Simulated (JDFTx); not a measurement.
## Band-structure run of SiC

The run: band-structure run of SiC (P6₃mc, 4 atoms in the cell). Method and program: Kohn-Sham DFT of a periodic cell, LDA, PseudoDojo-SR-LDA-0.4.1-standard, no spin polarisation (JDFTx 1.7.0 (patched build)).

The structure derives from an entry of the Crystallography Open Database.

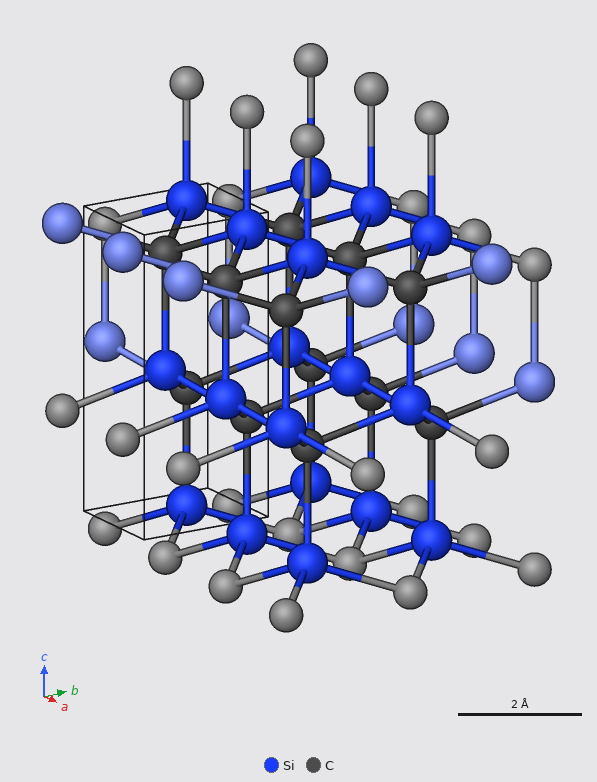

*The structure as given in the input (ball-and-stick view of the cell of the calculation, repeated 3 × 2 × 1, seen slightly off an axis; neighbours outside the cell are drawn fainter). An atom can appear more than once, as a periodic image.*

### Summary

```tsv
quantity	value
outcome	converged
space group (tolerance 0.01 Å)	P6₃mc (186)
electrons treated	16
gap on the band path	2.23 eV
hardware	1 thread of Arm Neoverse V2, 24 GiB of memory available, shared host
wall time	32 s
peak memory	0.09 GiB
```

### The input
```
lattice \
    5.8127975593    -2.9063987797     0.0000000000 \
    0.0000000000     5.0340303534     0.0000000000 \
    0.0000000000     0.0000000000     9.5393374771
coords-type Lattice
ion Si     0.6666666667     0.3333333333     0.5000000000 1
ion Si     0.3333333333     0.6666666667     0.0000000000 1
ion C      0.6666666667     0.3333333333     0.8850000000 1
ion C      0.3333333333     0.6666666667     0.3850000000 1

ion-species pseudo/Si.upf
ion-species pseudo/C.upf
elec-cutoff 41 328
elec-ex-corr lda-PW
elec-smearing Fermi 0.0018374661
elec-n-bands 14
electronic-minimize nIterations 30 energyDiffThreshold 1e-06
davidson-band-ratio 1.3
forces-output-coords Cartesian
include path.kpoints
symmetries none
fix-electron-density run.$VAR

dump-name bands.$VAR
dump End Ecomponents EigStats BandEigs Kpoints Forces
```

### File path.kpoints
```
kpoint +0.0000000000 +0.0000000000 +0.0000000000 0.020000000000
kpoint +0.0833333333 +0.0000000000 +0.0000000000 0.020000000000
kpoint +0.1666666667 +0.0000000000 +0.0000000000 0.020000000000
kpoint +0.2500000000 +0.0000000000 +0.0000000000 0.020000000000
kpoint +0.3333333333 +0.0000000000 +0.0000000000 0.020000000000
kpoint +0.4166666667 +0.0000000000 +0.0000000000 0.020000000000
kpoint +0.5000000000 +0.0000000000 +0.0000000000 0.020000000000
kpoint +0.4444444444 +0.1111111111 +0.0000000000 0.020000000000
kpoint +0.3888888889 +0.2222222222 +0.0000000000 0.020000000000
kpoint +0.3333333333 +0.3333333333 +0.0000000000 0.020000000000
kpoint +0.2916666667 +0.2916666667 +0.0000000000 0.020000000000
kpoint +0.2500000000 +0.2500000000 +0.0000000000 0.020000000000
kpoint +0.2083333333 +0.2083333333 +0.0000000000 0.020000000000
kpoint +0.1666666667 +0.1666666667 +0.0000000000 0.020000000000
kpoint +0.1250000000 +0.1250000000 +0.0000000000 0.020000000000
kpoint +0.0833333333 +0.0833333333 +0.0000000000 0.020000000000
kpoint +0.0416666667 +0.0416666667 +0.0000000000 0.020000000000
kpoint +0.0000000000 +0.0000000000 +0.0000000000 0.020000000000
kpoint +0.0000000000 +0.0000000000 +0.1666666667 0.020000000000
kpoint +0.0000000000 +0.0000000000 +0.3333333333 0.020000000000
kpoint +0.0000000000 +0.0000000000 +0.5000000000 0.020000000000
kpoint +0.0714285714 +0.0000000000 +0.5000000000 0.020000000000
kpoint +0.1428571429 +0.0000000000 +0.5000000000 0.020000000000
kpoint +0.2142857143 +0.0000000000 +0.5000000000 0.020000000000
kpoint +0.2857142857 +0.0000000000 +0.5000000000 0.020000000000
kpoint +0.3571428571 +0.0000000000 +0.5000000000 0.020000000000
kpoint +0.4285714286 +0.0000000000 +0.5000000000 0.020000000000
kpoint +0.5000000000 +0.0000000000 +0.5000000000 0.020000000000
kpoint +0.4583333333 +0.0833333333 +0.5000000000 0.020000000000
kpoint +0.4166666667 +0.1666666667 +0.5000000000 0.020000000000
kpoint +0.3750000000 +0.2500000000 +0.5000000000 0.020000000000
kpoint +0.3333333333 +0.3333333333 +0.5000000000 0.020000000000
kpoint +0.2962962963 +0.2962962963 +0.5000000000 0.020000000000
kpoint +0.2592592593 +0.2592592593 +0.5000000000 0.020000000000
kpoint +0.2222222222 +0.2222222222 +0.5000000000 0.020000000000
kpoint +0.1851851852 +0.1851851852 +0.5000000000 0.020000000000
kpoint +0.1481481481 +0.1481481481 +0.5000000000 0.020000000000
kpoint +0.1111111111 +0.1111111111 +0.5000000000 0.020000000000
kpoint +0.0740740741 +0.0740740741 +0.5000000000 0.020000000000
kpoint +0.0370370370 +0.0370370370 +0.5000000000 0.020000000000
kpoint +0.0000000000 +0.0000000000 +0.5000000000 0.020000000000
kpoint +0.5000000000 +0.0000000000 +0.5000000000 0.020000000000
kpoint +0.5000000000 +0.0000000000 +0.3750000000 0.020000000000
kpoint +0.5000000000 +0.0000000000 +0.2500000000 0.020000000000
kpoint +0.5000000000 +0.0000000000 +0.1250000000 0.020000000000
kpoint +0.5000000000 +0.0000000000 +0.0000000000 0.020000000000
kpoint +0.3333333333 +0.3333333333 +0.0000000000 0.020000000000
kpoint +0.3333333333 +0.3333333333 +0.1666666667 0.020000000000
kpoint +0.3333333333 +0.3333333333 +0.3333333333 0.020000000000
kpoint +0.3333333333 +0.3333333333 +0.5000000000 0.020000000000
```

Command:
```bash
jdftx -c 1 -i bands.in -o bands.out
```

### Output
```
*************** JDFTx 1.7.0 (patched build) ***************

Input parsed successfully to the following command list (including defaults):
[... the input with its defaults ...]

---------- Initializing the Grid ----------
R =
[       5.8128      -2.9064            0  ]
[            0      5.03403            0  ]
[            0            0      9.53934  ]
unit cell volume = 279.138
G =
[    1.08092   0.624071         -0  ]
[          0    1.24814          0  ]
[          0         -0   0.658661  ]
Minimum fftbox size, Smin = [  48  48  80  ]
Chosen fftbox size, S = [  48  48  80  ]

---------- Initializing tighter grid for wavefunction operations ----------
R =
[       5.8128      -2.9064            0  ]
[            0      5.03403            0  ]
[            0            0      9.53934  ]
unit cell volume = 279.138
G =
[    1.08092   0.624071         -0  ]
[          0    1.24814          0  ]
[          0         -0   0.658661  ]
Minimum fftbox size, Smin = [  36  36  56  ]
Chosen fftbox size, S = [  36  36  56  ]

---------- Exchange Correlation functional ----------
Initalized Slater LDA exchange.
Initalized Perdew-Wang LDA correlation.

---------- Setting up pseudopotentials ----------
Width of ionic core gaussian charges (only for fluid interactions / plotting) set to 0

Reading pseudopotential file 'pseudo/Si.upf':
  'Si' pseudopotential, 'SLA  PW   NOGX NOGC' functional
  Generated using ONCVPSP code by D. R. Hamann
  4 valence electrons, 2 orbitals, 6 projectors, 1001 radial grid points, with lMax = 2
    3S    l: 0   occupation:  2.0   eigenvalue: -0.399800
    3P    l: 1   occupation:  2.0   eigenvalue: -0.152981
  Core radius for overlap checks: 1.86 bohrs.

Reading pseudopotential file 'pseudo/C.upf':
  'C' pseudopotential, 'SLA  PW   NOGX NOGC' functional
  Generated using ONCVPSP code by D. R. Hamann
  4 valence electrons, 2 orbitals, 4 projectors, 1001 radial grid points, with lMax = 1
    2S    l: 0   occupation:  2.0   eigenvalue: -0.501235
    2P    l: 1   occupation:  2.0   eigenvalue: -0.199029
  Core radius for overlap checks: 1.21 bohrs.

Initialized 2 species with 4 total atoms.

Folded 50 k-points by 1x1x1 to 50 k-points.

---------- Setting up k-points, bands, fillings ----------
No reducable k-points.
Computing the number of bands and number of electrons
Calculating initial fillings.
nElectrons:  16.000000   nBands: 14   nStates: 50

----- Setting up reduced wavefunction bases (one per k-point) -----
average nbasis = 3503.120 , ideal nbasis = 3500.169

---------- Setting up ewald sum ----------
Optimum gaussian width for ewald sums = 2.069378 bohr.
Real space sum over 1089 unit cells with max indices [  5  5  4  ]
Reciprocal space sum over 2873 terms with max indices [  6  6  8  ]

---------- Allocating electronic variables ----------
Reading n from file 'run.n' ... done
Initializing wave functions:  linear combination of atomic orbitals

----------- Band structure minimization -------------
Minimization will be done independently for each quantum number.

---- Minimization of quantum number:     0  [ +0.0000000 +0.0000000 +0.0000000 ]  0.040000000 ----
BandDavidson: Iter:   0  Eband: +0.214466933865442
BandDavidson: Iter:   1  Eband: +0.198661281012415  dEband: -1.580565e-02
BandDavidson: Iter:   2  Eband: +0.196452402657748  dEband: -2.208878e-03
BandDavidson: Iter:   3  Eband: +0.195966535095733  dEband: -4.858676e-04
[... 801 lines of inner loops ...]
BandDavidson: Iter:  10  Eband: +0.180085063298965  dEband: -1.267247e-06
BandDavidson: Iter:  11  Eband: +0.180084443988931  dEband: -6.193100e-07
BandDavidson: Converged (dEband<1.000000e-06)
	FillingsUpdate:  mu: +0.392089052  nElectrons: 16.000000

Dumping 'bands.eigStats' ...
	eMin: -0.223777 at state 0 ( [ +0.000000 +0.000000 +0.000000 ] spin 0 )
	HOMO: +0.350997 at state 17 ( [ +0.000000 +0.000000 +0.000000 ] spin 0 )
	mu  : +0.392089
	LUMO: +0.432775 at state 46 ( [ +0.333333 +0.333333 +0.000000 ] spin 0 )
	eMax: +0.738161 at state 42 ( [ +0.500000 +0.000000 +0.375000 ] spin 0 )
	HOMO-LUMO gap: +0.081778
	Optical gap  : +0.146891 at state 6 ( [ +0.500000 +0.000000 +0.000000 ] spin 0 )
Done!
```
